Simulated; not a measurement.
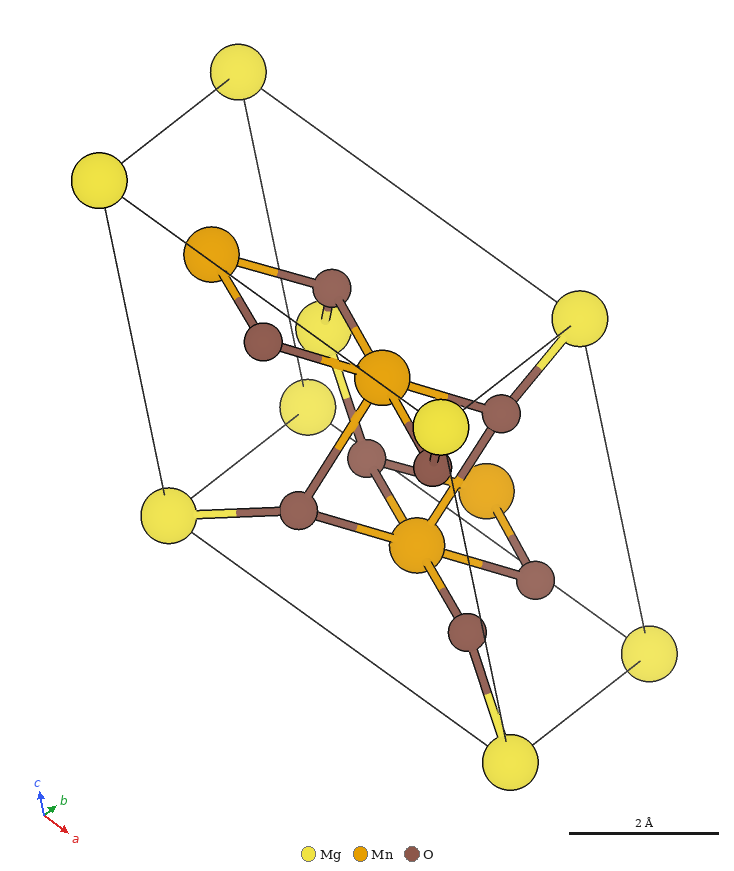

Shown here is a ball-and-stick view of the crystal, taken slightly off an axis. The frame is the cell (the run's own, in a reduced setting); atoms at its boundary are shown with their periodic copies.

```
CELL_PARAMETERS angstrom
5.73633 0.00000 0.00000
0.00000 5.73633 0.00000
-2.86817 -2.86817 4.64956
ATOMIC_POSITIONS crystal
Mg 0.00000 0.00000 0.00000
Mg 0.25000 0.75000 0.50000
Mn 0.62500 0.87500 0.25000
Mn 0.62500 0.37500 0.75000
Mn 0.62500 0.37500 0.25000
Mn 0.12500 0.37500 0.75000
O 0.37700 0.62400 0.75400
O 0.38000 0.12700 0.25400
O 0.37700 0.13000 0.75400
O 0.87400 0.12700 0.25400
O 0.87300 0.12600 0.74600
O 0.37600 0.62300 0.24600
O 0.87300 0.62000 0.74600
O 0.87000 0.62300 0.24600
```

The numbers come from DFT, PAW plane waves, PBE, using a kinetic-energy cutoff of 420 eV, k-points about 0.31 Å⁻¹ apart, Gaussian smearing of 0.18 eV, collinear spins.

> Which magnetic order comes out?

In the lowest state found: antiferromagnetic (within this cell). Site moments: 2 Mn +3.3 μB and 2 Mn −3.3 μB. The net spin moment of the whole cell is 0.0 μB.

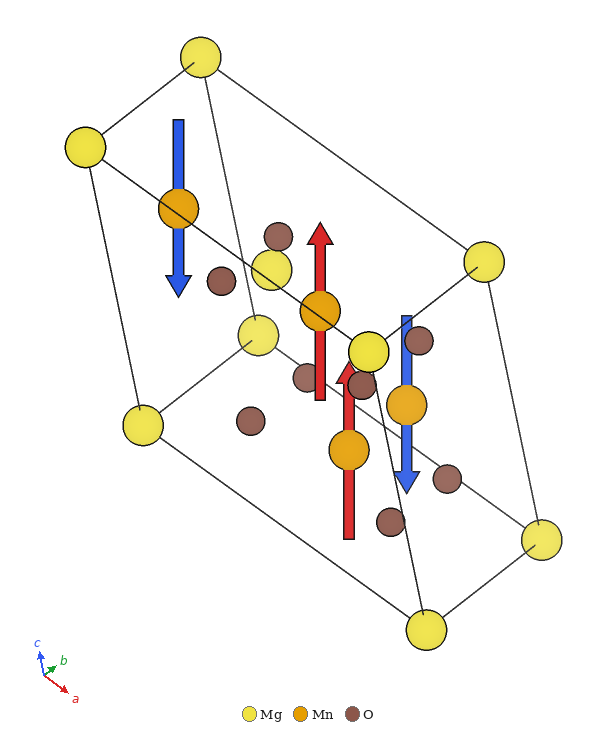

Arrows are the site magnetic moments above 0.25 μB (those induced on non-metal atoms are left out); longer means larger, and red and blue are up and down (without spin-orbit coupling the axis itself is arbitrary).

Provenance: a structure as deposited in the Crystallography Open Database, scaled to 100.5 % of the listed volume; not relaxed. The program was used for an electronic-structure calculation on it.

At this level of theory the cell isn't at rest (force components up to 2.9 eV/Å), so its distances can differ from those at equilibrium, the more so the softer the solid, and its magnetic state may change on relaxation.

Timing: the run behind this (14 atoms in its input) needed 3 min of wall time on 2 threads (processor not recorded). The program was a development build.
